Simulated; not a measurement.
## FeSi2: band-structure calculation (part 2 of 2)

FeSi2 (P4/mmm, 3 atoms in the cell); DFT, PBE, PAW with the program's default frozen-core files, scalar-relativistic, spin-polarised; cutoff 420 eV, 14×14×7 k-mesh, Fermi–Dirac smearing of 0.08 eV, collinear spins. The structure derives from an entry of the Crystallography Open Database. It belongs to a series of runs on one base structure; here: PAW files in place of LAPW.

Geometry of the input (Å; fractional positions):
```
2.6840  0.0000  0.0000
0.0000  2.6840  0.0000
0.0000  0.0000  5.1280
Fe 0.0000  0.0000  0.0000
Si 0.5000  0.5000  0.2700
Si 0.5000  0.5000  0.7300
```

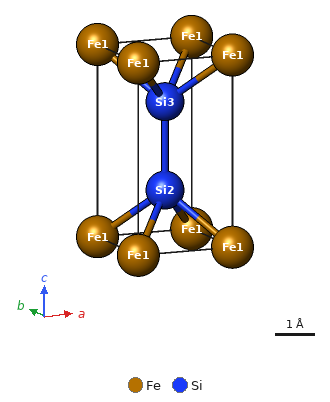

*The input geometry (ball-and-stick view of the cell of the calculation, seen slightly off an axis; atoms are numbered from 1 in the order of the input).*

Log, continued
```
SCF iter   1: F=—  HF=-5753.201011 eV  |F-HF|=—  |Δ(HF+E_count)|=         —  Δρ=1.98e-1 (↑1.98e-1 ↓1.29e-1)  dr2=2.29e0  dr2_m=8.69e0  M=0.217 μB ∫|m|=0.490 μB  β_m=0.30  ethr=3.10e-3  ⟨swp⟩=5.6  Hψ=25845  notcnv=0
Mixer restart at iter 1: flushing history
preconditioner: auto → none  [metal: Δε(μ)=0.005 eV  Ē_g=9.051 eV  σ=0.080 eV  W_gap=0.02  n_scr=8 (ndim 8)  ℏωp=24.4 eV  f_vac=0.000  D(μ)=1.22/eV (n_scr^D=6)  sad-step TF]
SCF iter   2: F=—  HF=-5751.959687 eV  |F-HF|=—  |Δ(HF+E_count)|=    1.24e0  Δρ=1.16e-1 (↑1.07e-1 ↓1.16e-1)  dr2=1.41e0  dr2_m=4.07e0  M=0.270 μB ∫|m|=0.513 μB  β_m=0.56  ethr=3.10e-3  ⟨swp⟩=2.4  Hψ=10956  notcnv=0  defer=140
SCF iter   3: F=—  HF=-5756.495014 eV  |F-HF|=—  |Δ(HF+E_count)|=    4.54e0  Δρ=1.61e-1 (↑1.61e-1 ↓7.82e-2)  dr2=2.23e1  dr2_m=6.17e-1  M=0.100 μB ∫|m|=0.258 μB  β_m=0.32  ethr=3.10e-3  ⟨swp⟩=4.2  Hψ=16270  notcnv=0  defer=154  recentre
SCF iter   4: F=—  HF=-5753.062849 eV  |F-HF|=—  |Δ(HF+E_count)|=    3.43e0  Δρ=3.40e-2 (↑3.16e-2 ↓3.40e-2)  dr2=8.21e-2  dr2_m=3.53e-1  M=0.154 μB ∫|m|=0.289 μB  β_m=0.40  ethr=3.10e-3  ⟨swp⟩=3.8  Hψ=14666  notcnv=0  defer=110
SCF iter   5: F=—  HF=-5753.245599 eV  |F-HF|=—  |Δ(HF+E_count)|=   1.83e-1  Δρ=3.53e-3 (↑3.04e-3 ↓3.53e-3)  dr2=8.07e-3  dr2_m=1.75e-3  M=0.096 μB ∫|m|=0.158 μB  β_m=0.62  ethr=3.42e-4  ⟨swp⟩=3.0  Hψ=11400  notcnv=0  defer=152
SCF iter   6: F=—  HF=-5753.248110 eV  |F-HF|=—  |Δ(HF+E_count)|=   2.51e-3  Δρ=4.22e-3 (↑1.03e-3 ↓4.22e-3)  dr2=4.93e-3  dr2_m=1.58e-3  M=0.077 μB ∫|m|=0.120 μB  β_m=0.76  ethr=3.36e-5  ⟨swp⟩=2.2  Hψ=8511  notcnv=0  defer=152
SCF iter   7: F=—  HF=-5753.246849 eV  |F-HF|=—  |Δ(HF+E_count)|=   1.26e-3  Δρ=2.98e-3 (↑2.98e-3 ↓1.55e-3)  dr2=6.42e-3  dr2_m=3.32e-4  M=0.038 μB ∫|m|=0.054 μB  β_m=0.83  ethr=2.05e-5  ⟨swp⟩=2.3  Hψ=9709  notcnv=0  defer=156
SCF iter   8: F=—  HF=-5753.247745 eV  |F-HF|=—  |Δ(HF+E_count)|=   8.97e-4  Δρ=2.27e-3 (↑2.27e-3 ↓5.27e-4)  dr2=1.90e-3  dr2_m=4.72e-4  M=0.031 μB ∫|m|=0.045 μB  β_m=0.91  ethr=2.05e-5  ⟨swp⟩=1.6  Hψ=5632  notcnv=0  defer=156
SCF iter   9: F=—  HF=-5753.247819 eV  |F-HF|=—  |Δ(HF+E_count)|=   7.32e-5  Δρ=6.61e-4 (↑6.61e-4 ↓1.77e-4)  dr2=1.30e-4  dr2_m=4.98e-5  M=0.013 μB ∫|m|=0.019 μB  β_m=0.92  ethr=7.90e-6  ⟨swp⟩=1.7  Hψ=6087  notcnv=0  defer=156
SCF iter  10: F=—  HF=-5753.247835 eV  |F-HF|=—  |Δ(HF+E_count)|=   1.67e-5  Δρ=1.26e-4 (↑1.26e-4 ↓1.06e-4)  dr2=5.56e-7  dr2_m=4.41e-6  M=0.004 μB ∫|m|=0.005 μB  β_m=0.90  ethr=5.42e-7  ⟨swp⟩=2.5  Hψ=8019  notcnv=0  defer=156
SCF iter  11: F=—  HF=-5753.247837 eV  |F-HF|=—  |Δ(HF+E_count)|=   1.54e-6  Δρ=4.03e-5 (↑2.70e-5 ↓4.03e-5)  dr2=1.51e-7  dr2_m=3.76e-7  M=0.001 μB ∫|m|=0.001 μB  β_m=0.95  ethr=2.32e-9  ⟨swp⟩=2.4  Hψ=9011  notcnv=0  defer=156
SCF iter  12: F=—  HF=-5753.247837 eV  |F-HF|=—  |Δ(HF+E_count)|=   9.17e-8  Δρ=1.79e-5 (↑3.38e-6 ↓1.79e-5)  dr2=1.72e-7  dr2_m=2.73e-8  M=-0.000 μB ∫|m|=0.000 μB  β_m=0.77  ethr=6.30e-10  ⟨swp⟩=2.4  Hψ=8992  notcnv=0  defer=156
SCF iter  13: F=—  HF=-5753.247837 eV  |F-HF|=—  |Δ(HF+E_count)|=   5.80e-9  Δρ=3.75e-6 (↑1.93e-6 ↓3.75e-6)  dr2=1.69e-9  dr2_m=2.63e-9  M=-0.000 μB ∫|m|=0.000 μB  β_m=0.87  ethr=6.30e-10  ⟨swp⟩=1.7  Hψ=5982  notcnv=0  defer=156
SCF iter  14: F=—  HF=-5753.247837 eV  |F-HF|=—  |Δ(HF+E_count)|=  2.00e-10  Δρ=5.51e-7 (↑5.51e-7 ↓2.83e-7)  dr2=1.81e-10  dr2_m=7.47e-12  M=-0.000 μB ∫|m|=0.000 μB  β_m=0.76  ethr=7.04e-12  ⟨swp⟩=2.1  Hψ=8674  notcnv=0  defer=156
SCF iter  15: F=-5753.247837 eV  HF=-5753.247837 eV  |F-HF|=6.37e-12  |Δ(HF+E_count)|=  2.46e-11  Δρ=8.22e-8 (↑6.34e-8 ↓8.22e-8)  dr2=6.94e-12  dr2_m=2.64e-13  M=0.000 μB ∫|m|=0.000 μB  ethr=1.00e-12  ⟨swp⟩=6.7  Hψ=26711  notcnv=0
SCF 1 converged in 15 iterations: F = -5753.247837 eV  dr2 = 6.94e-12
  greatest PAW one-centre occupation: 1.000 electrons in one spin orbital (limit 2), on the Fe atom at site 0 (counted from 0), in its partial waves of l = 0
the search or the solves at the SCF's close seem to have found levels that the self-consistency loop had missed (the run counts 1). By its estimate they hold under 1e-12 electrons; where the run keeps them, the occupations were computed again with them
WARN: the starting moments were not kept: the SCF closed with an absolute magnetisation of 1.8e-6 μB, where they sum to 3 μB in size (1 site). That is at most 0.1 of that sum. Measured as dr2_m measures the in/out step, that magnetisation stands 3.3e-12 eV from none, at or under the dr2_threshold of 1.0e-7 eV: it is no larger than a step whose dr2_m would equal this threshold. The system may hold no moment; this SCF shows only that its start led to no more than that. To try another start: raise the starting moments (crystal.atoms[].spin, magnetization.per_species, magnetization.initial_magnetization, or on a non-collinear deck that types none of these the spinor_matrix: blocks that start its atoms; where the total moment is fixed, keep their sum and leave initial_magnetization as it is; typed ones take the place of any that the run laid by itself, positive ones on a crystal's lanthanoids without a Hubbard term where scf.initial_density.shell_occupations: [] is typed) or, if the notice of its spin-set hold's release reads "site moments contracting" or "site moments show no strong build", lengthen the hold (scf.mixing.spin_hold: { on: { confirm: 4 } }). Each may lead to a state that holds a moment. A second SCF, from the converged charge density, with the starting moments and any scf.initial_density.shell_occupations laid on it anew, would have followed, and was not run: the deck does not ask for one (magnetization.retry_lost_moments is false, the default). To let it run, set magnetization.retry_lost_moments: true and run the deck again, where that key's refused combinations let it; where memory then withholds it, that run's warning says so.
NSCF: frozen V_eff on 113 k-points
SCF converged after 15 iterations
Magnetization: 0.0000 μB (12.0000 up, 12.0000 down)
Absolute magnetization: 0.0000 μB (∫|ρ↑−ρ↓|, with the PAW one-centre terms)
Spin contamination: 0.0000 ħ² per cell (⟨S²⟩ above its minimum at these occupations)
Per-site moments (μB) at R_I (Å): [(1.1861952073011944e-6, 0.9690620106118083), (1.4729184360455999e-8, 0.9690620106118083), (1.4729184376806274e-8, 0.9690620106118083)]
Free energy (F): -5753.247837 eV
Harris-Foulkes:  -5753.247837 eV  (|F-HF|=6.37e-12)
Internal energy: -5753.224600 eV  (E = F + TS)
E sigma→0 (E₀):  -5753.236219 eV
Entropy (-TS):   -0.023237 eV (-7.746 meV/atom)
Fermi energy:    14.368540 eV
--- Per-component energies (eV) ---
  E_band       = -223.613273
  E_kinetic    = 447.970952
  E_local      = -3523.432086  (includes V_loc(G=0)·N_el)
  E_nonlocal   = 262.485364
  E_hartree    = 1571.775269
  E_xc         = -234.145185
  E_vxc        = -253.365235  (∫ρ·V_xc dr)
  E_paw        = -2389.775519  (= ΣΔE_a)
  E_vpaw       = -300.823820  (= ΣTr[D̂ρ^β])
  E_aug_tail   = 0.000809  (compensation charges beyond the density's cutoff)
  E_ewald      = -1888.104205
  E_smearing   = -0.023237  (= −TS)
  E_closure    = 0.000000  (closes the sum)
  Σ components = -5753.247837   (vs F -5753.247837, Δ=0.00e0)
--- Forces (eV/Å), atoms counted from 1 ---
  atom   1  Fe    -0.00000000    -0.00000000     0.00000000
  atom   2  Si     0.00000000     0.00000000     0.46713803
  atom   3  Si     0.00000000     0.00000000    -0.46713803
  max |Σ_I F_I| component: 5.55e-17 eV/Å
--- Stress (GPa, compression-positive) ---
        4.339796       0.000000       0.000000
        0.000000       4.339796       0.000000
        0.000000       0.000000       2.269979
  P = ⅓ Tr σ = 3.6499 GPa (36.499 kbar)
--- PAW observables at the nuclei: V_zz in 10²¹ V/m², potentials from the cell's mean, atoms counted from 1 ---
  atom   1  Fe V_zz =    -4.585364   η = 0.0000   by run symmetry: allowed
            electrostatic potential = -3209.608174 V   contact ρ = 100573.311836 e/Å³   contact ρ_s (e/Å³): all electrons -0.000004, valence -0.000001
  atom   2  Si V_zz =    -2.641428   η = 0.0000   by run symmetry: allowed
            electrostatic potential = -1365.550010 V   contact ρ = 12809.719127 e/Å³   contact ρ_s (e/Å³): all electrons +0.000000, valence +0.000000
  atom   3  Si V_zz =    -2.641428   η = 0.0000   by run symmetry: allowed
            electrostatic potential = -1365.550010 V   contact ρ = 12809.719127 e/Å³   contact ρ_s (e/Å³): all electrons +0.000000, valence +0.000000
--- Band table (eV; the first three rows and the last of 288) ---
  k-point 0 ↑: bands = ["-72.7364", "-38.8603", "-38.8603", "-38.7188", "0.3743", "5.1320", "6.3779", "10.7700", "12.7132", "12.8345", "12.8345", "13.6839", "18.9119", "18.9119", "20.7961", "21.5298", "22.3490", "22.4389"]
  k-point 1 ↑: bands = ["-72.7364", "-38.8603", "-38.8603", "-38.7188", "0.4875", "4.2829", "7.3455", "10.7734", "12.6621", "12.8261", "12.8261", "13.6840", "19.0405", "19.0405", "19.5961", "21.2910", "22.6973", "23.2142"]
  k-point 2 ↑: bands = ["-72.7364", "-38.8603", "-38.8603", "-38.7188", "0.8235", "3.1720", "8.7622", "10.7811", "12.4691", "12.8074", "12.8074", "13.6842", "18.0032", "19.4047", "19.4047", "20.9474", "22.1441", "22.1441"]
  k-point 143 ↓: bands = ["-72.7116", "-38.9799", "-38.9799", "-38.6894", "6.8243", "9.0716", "9.0716", "9.9076", "10.9633", "10.9633", "12.5409", "14.5547", "14.8691", "14.8691", "15.6367", "17.0229", "18.2548", "18.5755"]
--- Löwdin populations: 3 sites ---
  site symbol       q [e]    m [muB]
     0     Fe     15.8260     0.0000
     1     Si      3.9173     0.0000
     2     Si      3.9173     0.0000
  spilling = 0.014139 (of n_electrons = 24.000000)
--- Bader charges: 3 sites ---
  site symbol  charge [e]  shift [e]    m [muB]
     0     Fe     -0.5052     0.0031     0.0000
     1     Si      0.2526     0.0016     0.0000
     2     Si      0.2526     0.0016     0.0000
  estimated error of the sums over rays = 8.3e-4 e
```

File bader_charges.tsv
```
# site	symbol	x_ang	y_ang	z_ang	partial_charge_e	electrons	volume_ang3	relative_density_drop	shared_charge_e	partial_wave_shift_e	spin_moment_mub
# quadrature_error_electrons = 8.3e-4
0	Fe	0.0000	0.0000	0.0000	-0.50516	26.50516	11.16	-	-0.50516	0.00314	0.00000
1	Si	1.3420	1.3420	1.3846	0.25259	13.74741	12.89	-	0.25259	0.00157	0.00000
2	Si	1.3420	1.3420	3.7434	0.25257	13.74743	12.89	-	0.25257	0.00157	0.00000
```

File populations.tsv
```
# site	symbol	l	j	q_up	q_dn
# orbitals = lowdin
# n_electrons = 24.000000
# spilling = 0.014139
0	Fe	0_3S	-	0.981090	0.981090
0	Fe	0_4S	-	0.238803	0.238803
0	Fe	1_3P	-	2.995668	2.995668
0	Fe	2_3D	-	3.697446	3.697445
1	Si	0_3S	-	0.596232	0.596232
1	Si	1_3P	-	1.362432	1.362432
2	Si	0_3S	-	0.596232	0.596232
2	Si	1_3P	-	1.362432	1.362432
```

File rho_z.tsv
```
# z_ang	rho[e/angstrom^3]	rho_spin[e/angstrom^3]
# format = dft-planar-average/11
# lattice	2.684000000	0.000000000	0.000000000
# lattice	0.000000000	2.684000000	0.000000000
# lattice	0.000000000	0.000000000	5.128000000
# sites	3
# site	26	0.000000000	0.000000000	0.000000000
# site	14	1.342000000	1.342000000	1.384560000
# site	14	1.342000000	1.342000000	3.743440000
0.000000	2.742570e0	3.290861e-7
0.142444	2.466863e0	2.334004e-7
0.284889	1.829299e0	8.148800e-8
0.427333	1.187982e0	1.751754e-8
0.569778	7.522973e-1	8.935996e-9
0.712222	5.298058e-1	1.456439e-9
0.854667	4.391994e-1	-7.094583e-9
0.997111	3.937323e-1	-1.095628e-8
1.139556	3.566136e-1	-1.008826e-8
1.282000	3.234171e-1	-2.158988e-9
1.424444	2.933903e-1	1.151947e-8
1.566889	2.698205e-1	2.757513e-8
1.709333	2.539695e-1	4.047695e-8
1.851778	2.446776e-1	4.659091e-8
1.994222	2.364566e-1	4.562368e-8
2.136667	2.260087e-1	4.137598e-8
2.279111	2.139621e-1	3.735917e-8
2.421556	2.047950e-1	3.528396e-8
2.564000	2.012592e-1	3.464311e-8
2.706444	2.047950e-1	3.528396e-8
2.848889	2.139621e-1	3.735917e-8
2.991333	2.260087e-1	4.137598e-8
3.133778	2.364566e-1	4.562368e-8
3.276222	2.446776e-1	4.659091e-8
3.418667	2.539695e-1	4.047695e-8
3.561111	2.698205e-1	2.757513e-8
3.703556	2.933903e-1	1.151947e-8
3.846000	3.234171e-1	-2.158988e-9
3.988444	3.566136e-1	-1.008826e-8
4.130889	3.937323e-1	-1.095628e-8
4.273333	4.391994e-1	-7.094583e-9
4.415778	5.298058e-1	1.456439e-9
4.558222	7.522973e-1	8.935996e-9
4.700667	1.187982e0	1.751754e-8
4.843111	1.829299e0	8.148800e-8
4.985556	2.466863e0	2.334004e-7
```

File v_z.tsv
```
# z_ang	v_es[eV]	v_tot_up[eV]	v_tot_dn[eV]
# format = dft-planar-average/11
# xc	pbe
# density_cutoff_ev	1680
# datasets	Fe=:simpson_from_first_knot:soft	Si=:simpson_from_first_knot:soft
# lattice	2.684000000	0.000000000	0.000000000
# lattice	0.000000000	2.684000000	0.000000000
# lattice	0.000000000	0.000000000	5.128000000
# sites	3
# site	26	0.000000000	0.000000000	0.000000000
# site	14	1.342000000	1.342000000	1.384560000
# site	14	1.342000000	1.342000000	3.743440000
0.000000	-1.015412e0	-1.552448e1	-1.552448e1
0.142444	-5.951569e-1	-1.498597e1	-1.498597e1
0.284889	5.581026e-1	-1.352233e1	-1.352233e1
0.427333	2.164832e0	-1.147106e1	-1.147106e1
0.569778	3.717800e0	-9.422037e0	-9.422037e0
0.712222	4.320765e0	-8.314438e0	-8.314438e0
0.854667	3.595412e0	-8.826369e0	-8.826369e0
0.997111	1.890414e0	-1.067722e1	-1.067722e1
1.139556	6.211923e-2	-1.266765e1	-1.266765e1
1.282000	-1.105058e0	-1.380278e1	-1.380278e1
1.424444	-1.250388e0	-1.369674e1	-1.369674e1
1.566889	-2.127095e-1	-1.218846e1	-1.218846e1
1.709333	1.934818e0	-9.389378e0	-9.389377e0
1.851778	4.920902e0	-5.654436e0	-5.654434e0
1.994222	8.265926e0	-1.749780e0	-1.749779e0
2.136667	1.126294e1	1.549436e0	1.549437e0
2.279111	1.327951e1	3.831118e0	3.831121e0
2.421556	1.438136e1	5.101027e0	5.101030e0
2.564000	1.475637e1	5.533985e0	5.533987e0
2.706444	1.438136e1	5.101027e0	5.101030e0
2.848889	1.327951e1	3.831118e0	3.831121e0
2.991333	1.126294e1	1.549436e0	1.549437e0
3.133778	8.265926e0	-1.749780e0	-1.749779e0
3.276222	4.920902e0	-5.654436e0	-5.654434e0
3.418667	1.934818e0	-9.389378e0	-9.389377e0
3.561111	-2.127095e-1	-1.218846e1	-1.218846e1
3.703556	-1.250388e0	-1.369674e1	-1.369674e1
3.846000	-1.105058e0	-1.380278e1	-1.380278e1
3.988444	6.211923e-2	-1.266765e1	-1.266765e1
4.130889	1.890414e0	-1.067722e1	-1.067722e1
4.273333	3.595412e0	-8.826369e0	-8.826369e0
4.415778	4.320765e0	-8.314438e0	-8.314438e0
4.558222	3.717800e0	-9.422037e0	-9.422037e0
4.700667	2.164832e0	-1.147106e1	-1.147106e1
4.843111	5.581026e-1	-1.352233e1	-1.352233e1
4.985556	-5.951569e-1	-1.498597e1	-1.498597e1
```

Results in brief

```json
{"quantity": "outcome", "value": "converged"}
{"quantity": "space group (tolerance 0.01 Å)", "value": "P4/mmm (123)"}
{"quantity": "electrons treated", "value": "24"}
{"quantity": "free energy", "value": "−5753.2478 eV"}
{"quantity": "Fermi energy", "value": "14.369 eV"}
{"quantity": "net moment of the cell", "value": "0.00 μB"}
{"quantity": "integrated absolute moment", "value": "0.00 μB"}
{"quantity": "pressure", "value": "3.65 GPa"}
{"quantity": "field gradient V_zz (10²¹ V/m²)", "value": "Fe −4.59, Si −2.64, Si −2.64"}
{"quantity": "electronic character", "value": "metal"}
{"quantity": "largest force (length of the vector)", "value": "0.467 eV/Å"}
{"quantity": "hardware", "value": "1 thread of Intel Xeon (Granite Rapids), 64 GiB of memory available, shared host"}
{"quantity": "wall time", "value": "30 s"}
{"quantity": "peak memory", "value": "0.55 GiB"}
```

Notes

Warnings of the run: some starting moments were not kept.
